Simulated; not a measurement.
**A series of single points on AlGa3N4**

System: AlGa3N4 (8 atoms in the cell).
Method: DFT r2SCAN, scalar-relativistic, plane waves, PAW, no spin polarisation.

The 6 runs differ only in the geometry, by a shift of atoms along one path in a fixed cell. The shift s is measured from run 4: N5 moves along the Cartesian direction (0.41, −0.82, −0.41), and Ga2, Ga3, Ga4, N6, N7 and N8 with it in fixed proportion. The structure derives from a Materials Project entry.

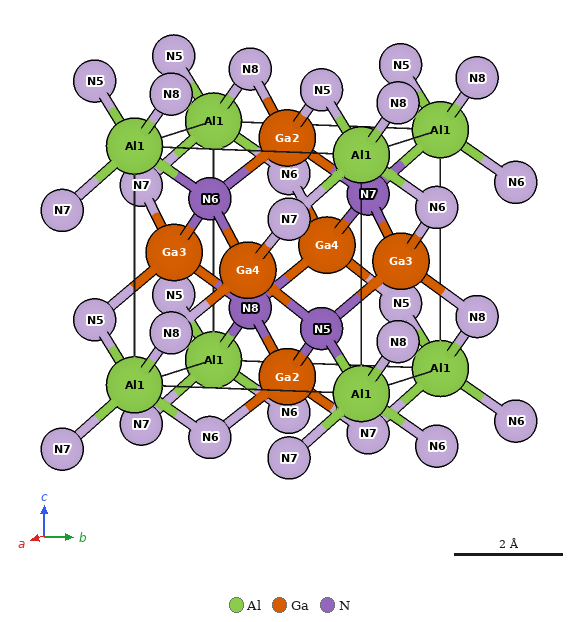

Figure 1. The structure of run 4 (ball-and-stick view of the cell of the calculation, seen slightly off an axis; neighbours outside the cell are drawn fainter; atoms are numbered from 1 in the order of the input). An atom can appear more than once, as a periodic image.

**Input of run 4**
```yaml
crystal:
  lattice:
    - [4.465344447, 0.0, 0.0]
    - [0.0, 4.465344447, 0.0]
    - [0.0, 0.0, 4.465344447]
  atoms:
    - { symbol: Al, position: [0.0, 0.0, 0.0] }
    - { symbol: Ga, position: [0.5016262139, 0.5, 0.0] }
    - { symbol: Ga, position: [0.4983737861, 0.0, 0.5016262139] }
    - { symbol: Ga, position: [0.0, 0.5, 0.4983737861] }
    - { symbol: "N", position: [0.7622080002, 0.7416371649, 0.2377919998] }
    - { symbol: "N", position: [0.74849411, 0.2446489449, 0.7622080002] }
    - { symbol: "N", position: [0.25150589, 0.7690649453, 0.74849411] }
    - { symbol: "N", position: [0.2377919998, 0.2446489449, 0.25150589] }
basis:
  ecutwfc: 500
kpoints:
  mp_grid: { grid: [6, 6, 6] }
hamiltonian:
  xc: r2scan
scf:
  occupations: { method: gaussian, width: 0.05 }
output:
  forces: true
  stress: true
  eigenvalues: true
```

Command:
```bash
dft run input.yaml --threads 2 --pin off --max-ram 5120MiB --backend cpu --events-out ev --progress --plain --runs-dir out
```

Run 5 differs from it as follows:
```diff
-    - { symbol: Ga, position: [0.5016262139, 0.5, 0.0] }
-    - { symbol: Ga, position: [0.4983737861, 0.0, 0.5016262139] }
-    - { symbol: Ga, position: [0.0, 0.5, 0.4983737861] }
-    - { symbol: "N", position: [0.7622080002, 0.7416371649, 0.2377919998] }
-    - { symbol: "N", position: [0.74849411, 0.2446489449, 0.7622080002] }
-    - { symbol: "N", position: [0.25150589, 0.7690649453, 0.74849411] }
-    - { symbol: "N", position: [0.2377919998, 0.2446489449, 0.25150589] }
+    - { symbol: Ga, position: [0.5027103565, 0.5, 0.0] }
+    - { symbol: Ga, position: [0.4972896435, 0.0, 0.5027103565] }
+    - { symbol: Ga, position: [0.0, 0.5, 0.4972896435] }
+    - { symbol: "N", position: [0.766779297, 0.7324945714, 0.233220703] }
+    - { symbol: "N", position: [0.7439228132, 0.2446489449, 0.766779297] }
+    - { symbol: "N", position: [0.2560771868, 0.7782075388, 0.7439228132] }
+    - { symbol: "N", position: [0.233220703, 0.2446489449, 0.2560771868] }
```

**Results, with one run withheld**

| run | shift s of N5 (Å) | free energy per atom, from the lowest run given (meV) | pressure (GPa) | gap on the mesh (eV) | force along the path (eV/Å) |
| --- | --- | --- | --- | --- | --- |
| 1 | −0.2750 | 133.02 | 4.68 | 2.66 | 11.804 |
| 2 | −0.1750 | 25.76 | 1.16 | 2.78 | 5.541 |
| 3 | −0.0250 | 0.00 | 0.29 | 2.81 | −2.726 |
| 4 | 0.0000 | 10.68 | 0.65 | 2.80 | −4.117 |
| 5 | 0.0500 | ? | ? | ? | ? |
| 6 | 0.1000 | 98.78 | 3.57 | 2.70 | −10.129 |

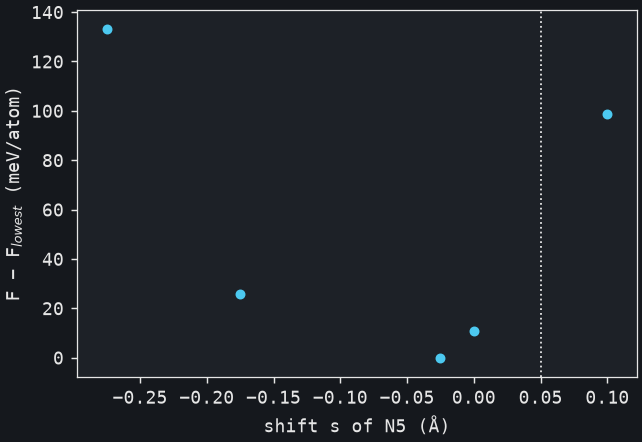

Figure 2. Free energy per atom of the runs given; the dotted line marks run 5.

Fit the runs given and predict run 5.

A cubic polynomial in the coordinate, fitted to the 5 runs given, misses them by at most 0.22 meV per atom. With x = s + 0.0750, it reads F = −9.298 + 5.1513 x + 3538.4 x² − 225.26 x³ (meV per atom). At run 5 it gives 46.19 meV per atom, and the run itself gives 45.36. The slope of the fit gives a force −dF/ds of −7.034 eV/Å along the path (summed over the atoms that move), and the printed forces give −7.010 eV/Å. The fit has its minimum at s = −0.0757 Å. The fit misses that run by 0.83 meV per atom. The gap on the mesh lies between 2.66 eV (run 1) and 2.81 eV (run 3); run 5 has 2.76 eV. These are gaps of this functional on this mesh, which can miss the band edges; they aren't the measured gap.

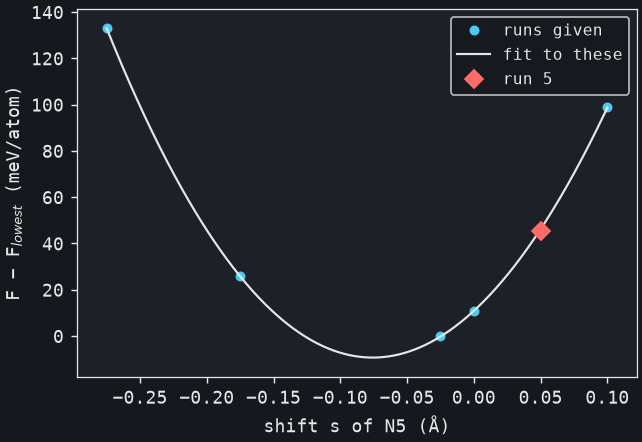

Figure 3. The fit and the withheld run.

**Output, shortened to warnings, some set-up lines, iterations and results (run 5)**
```
Basis set: ecut = 500 eV, 2301 PW (Γ), exchange–correlation on 144×144×144 points (64 copies of the dense FFT grid, shifted against one another)
Symmetry: 2 space group operations
k-points: 68 of 216 (time reversal used)
Initial density: superposition of atomic densities (neutral atoms: chi_scale 0, normalization atom), corrected by the library's trained network
[...]
SCF iter   1: F=—  HF=-13456.956366 eV  |F-HF|=—  |Δ(HF+E_count)|=         —  Δρ=1.12e-2  dr2=5.27e-2  dr2_τ=4.46e-1  ethr=1.77e-3  ⟨swp⟩=6.6  Hψ=10972  notcnv=0
SCF iter   2: F=—  HF=-13457.121674 eV  |F-HF|=—  |Δ(HF+E_count)|=   1.65e-1  Δρ=5.54e-3  dr2=1.92e-2  dr2_τ=4.62e-4  ethr=8.49e-5  ⟨swp⟩=2.1  Hψ=5637  notcnv=0  defer=221
SCF iter   3: F=—  HF=-13457.120042 eV  |F-HF|=—  |Δ(HF+E_count)|=   1.63e-3  Δρ=3.39e-3  dr2=4.90e-3  dr2_τ=2.16e-4  ethr=3.09e-5  ⟨swp⟩=2.8  Hψ=4696  notcnv=0  defer=153
SCF iter   4: F=—  HF=-13457.119838 eV  |F-HF|=—  |Δ(HF+E_count)|=   2.04e-4  Δρ=3.20e-4  dr2=7.01e-5  dr2_τ=3.01e-5  ethr=7.90e-6  ⟨swp⟩=2.2  Hψ=4543  notcnv=0  defer=153
SCF iter   5: F=—  HF=-13457.119865 eV  |F-HF|=—  |Δ(HF+E_count)|=   2.75e-5  Δρ=1.44e-4  dr2=1.04e-5  dr2_τ=1.15e-6  ethr=1.13e-7  ⟨swp⟩=2.0  Hψ=4308  notcnv=0  defer=153
SCF iter   6: F=—  HF=-13457.119872 eV  |F-HF|=—  |Δ(HF+E_count)|=   6.92e-6  Δρ=3.77e-5  dr2=1.50e-6  dr2_τ=7.85e-8  ethr=1.67e-8  ⟨swp⟩=3.0  Hψ=4539  notcnv=0  defer=153
SCF iter   7: F=—  HF=-13457.119872 eV  |F-HF|=—  |Δ(HF+E_count)|=   1.48e-7  Δρ=1.35e-5  dr2=1.60e-7  dr2_τ=1.95e-8  ethr=2.43e-9  ⟨swp⟩=2.0  Hψ=4475  notcnv=0  defer=153
SCF iter   8: F=-13457.119872 eV  HF=-13457.119872 eV  |F-HF|=1.31e-8  |Δ(HF+E_count)|=   1.89e-8  Δρ=5.52e-6  dr2=2.77e-8  dr2_τ=1.57e-9  ethr=1.61e-10  ⟨swp⟩=8.7  Hψ=9711  …
SCF 1 converged in 8 iterations: F = -13457.119872 eV  dr2 = 2.77e-8
SCF converged after 8 iterations
Free energy (F): -13457.119872 eV
Harris-Foulkes:  -13457.119872 eV  (|F-HF|=1.31e-8)
Internal energy: -13457.119872 eV  (E = F + TS)
E sigma→0 (E₀):  -13457.119872 eV
Fermi energy:    10.183898 eV
--- Per-component energies (eV) ---
  E_band       = -46.477120
  E_kinetic    = 902.460457
  E_local      = -6529.506403  (includes V_loc(G=0)·N_el)
  E_nonlocal   = 1483.483755
  E_hartree    = 2998.375591
  E_xc         = -464.412030
  E_vxc        = -550.428233  (∫ρ·V_xc dr)
  E_paw        = -7013.710121  (= ΣΔE_a)
  E_vpaw       = -1379.225290  (= ΣTr[D̂ρ^β])
  E_aug_tail   = -0.000026  (compensation charges beyond the density's cutoff)
  E_vtau       = 29.983395  (kinetic-family band-sum trace: ∫τ·v_τ [+ j·A + Jᵃ·Aᵃ] dr)
  E_ewald      = -4831.673520
  E_core_change = -2.137576  (= ΣΔE_core)
  E_smearing   = -0.000000  (= −TS)
  E_closure    = 0.000000  (closes the sum)
  Σ components = -13457.119872   (vs F -13457.119872, Δ=0.00e0)
--- Forces (eV/Å), atoms counted from 1 ---
  atom   1  Al     0.00141121    -0.01045143    -0.00141121
  atom   2  Ga    -1.16314946     0.06033965     0.01073822
  atom   3  Ga     1.26800690     0.56125529    -1.26800690
  atom   4  Ga    -0.01073822     0.06033965     1.16314946
  atom   5  N     -0.66299282     1.83175161     0.66299282
  atom   6  N      0.98080577    -0.17679896    -0.98491497
  atom   7  N     -1.39825738    -2.14966005     1.39825738
  atom   8  N      0.98491497    -0.17679896    -0.98080577
  max |Σ_I F_I| component: 2.32e-5 eV/Å
--- Stress (GPa, compression-positive) ---
        1.858809       0.121369      -0.693080
        0.121509       1.705111      -0.121509
       -0.693080      -0.121369       1.858809
  P = ⅓ Tr σ = 1.8076 GPa (18.076 kbar)
```

Cost: 6 timed runs behind this (r2SCAN single point; inputs of 8 atoms) took 21 to 23 s of wall time each (median 22 s), on 2 threads of Intel Xeon Platinum 8375C (Ice Lake). The hosts were shared with other jobs. The program was a development build.
